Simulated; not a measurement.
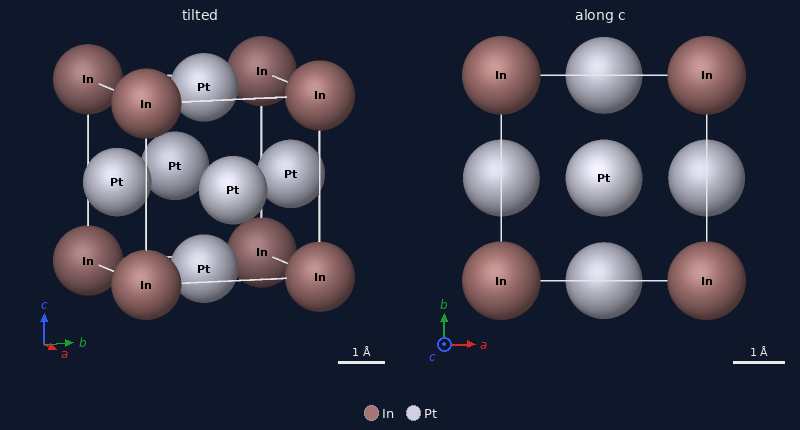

Figure: spheres-only view slightly off an axis and along the c axis. The conventional unit cell is outlined; an atom on or near a face, edge or corner is repeated at each equivalent position.

InPt$_{3}$, Cu₃Au (L1₂) type, space group Pm-3m (No. 221), a = 4.049 Å, b = 4.049 Å, c = 4.049 Å, α = 90.00°, β = 90.00°, γ = 90.00°. Provenance: a structure as deposited in the Crystallography Open Database. Earlier steps of the study may have refined or changed the cell and positions. The program was used for an electronic-structure calculation on it.

This one geometry was computed with an electronic-structure code (DFT, plane waves, PAW) at four levels of theory: r2SCAN, LDA, PBE with spin-orbit coupling and PBE.

Which level gives the highest pressure at this volume, and what does that say about its equilibrium volume?

Answer. Highest: PBE with spin-orbit coupling (0.0 GPa) and PBE (0.0 GPa), which points to the largest equilibrium volume. Lowest, with the smallest volume: LDA (-13.2 GPa). Levels within 0.5 GPa of each other can't be told apart.

How does the band gap change with the level of theory?

Answer. All levels give a metal.

Collect the results in a table.

Answer.
| level | cutoff (eV) | k-mesh of the run's cell | gap (eV) | pressure (GPa) |
| --- | --- | --- | --- | --- |
| r2SCAN | 500 | 10×10×10 | metal | -5.3 |
| LDA | 420 | 10×10×10 | metal | -13.2 |
| PBE with spin-orbit coupling | 420 | 10×10×10 | metal | 0.0 |
| PBE | 420 | 10×10×10 | metal | 0.0 |

Gaps are taken on the k-mesh or band path of each run.

Wall time of the runs with 4 atoms in the input: PBE single point, 30 s; LDA single point, 33 s; r2SCAN single point, 44 s; PBE single point with spin-orbit coupling, 73 s. They ran on one thread of Intel Xeon 6975P-C (Granite Rapids). Launch command: `dft run input.yaml --threads 1 --pin off --max-ram 2560MiB --backend cpu --events-out ev --progress --plain --runs-dir out`. Each time covers all that its run computed. The hosts were shared, and the program was a development build.
